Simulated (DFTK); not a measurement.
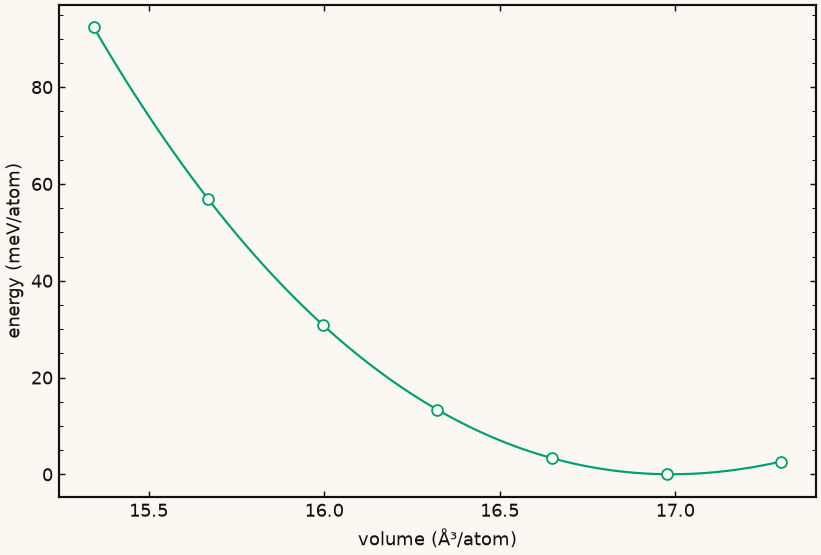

The picture above shows the energy against volume for InRh, space group Pm-3m (No. 221).

Starting cell:
```xyz
2
Lattice="3.1960 0.0000 0.0000 0.0000 3.1960 0.0000 0.0000 0.0000 3.1960" Properties=species:S:1:pos:R:3 pbc="T T T"
In    1.5980    1.5980    1.5980
Rh    0.0000    0.0000    0.0000
```

Computed with DFTK 0.8.2: plane-wave DFT, no spin polarisation; energies at scaled volumes of the given cell, shape and fractions fixed, counted from the fit's minimum, third-order Birch-Murnaghan fit. Level: PBE.

k mesh 8×8×8; occupations Fermi–Dirac; smearing width 0.05 eV; potentials dojo.nc.sr.pbe.v0_4_1.standard; wave cutoff 1197 eV.

This calculation gives: equilibrium volume 16.99 Å³/atom and bulk modulus 151 GPa.

Now In is replaced by Ti on all its sites, which gives TiRh in the same structure. The second calculation uses k mesh 9×9×9. How do these quantities change?

The equilibrium volume falls from 16.99 to 15.05 Å³/atom (−11 %) and the bulk modulus rises from 151 to 188 GPa (+25 %).

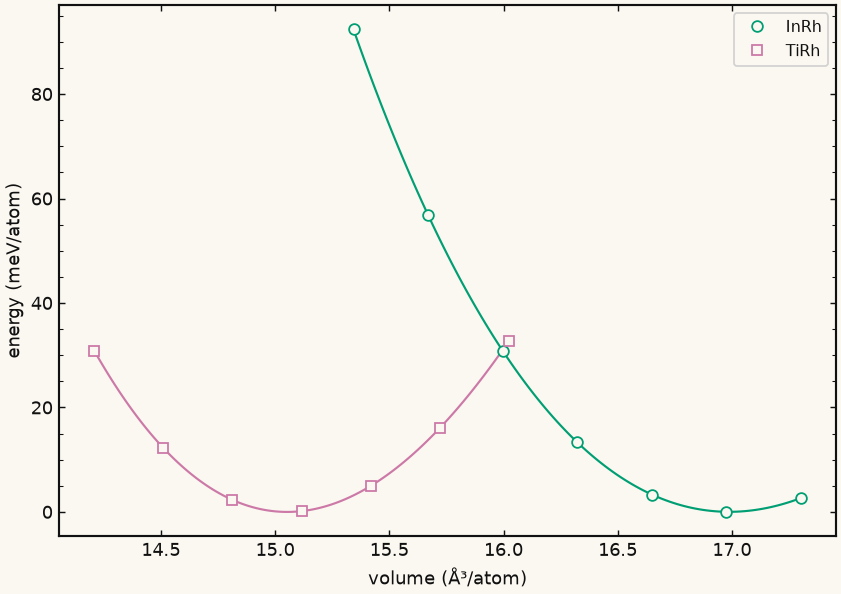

The two results together.

V0 and the bulk modulus come from third-order Birch–Murnaghan fits.

Run times: of two timed runs behind this (PBE equation of state; inputs of 2 atoms), the shorter took 9.1 min of wall time and the longer 43 min, on one thread of AMD EPYC 7571 or Intel Xeon Platinum 8488C (Sapphire Rapids). Launch command: `julia --threads=1 run.jl`. The hosts were shared with other jobs, which can slow a run.
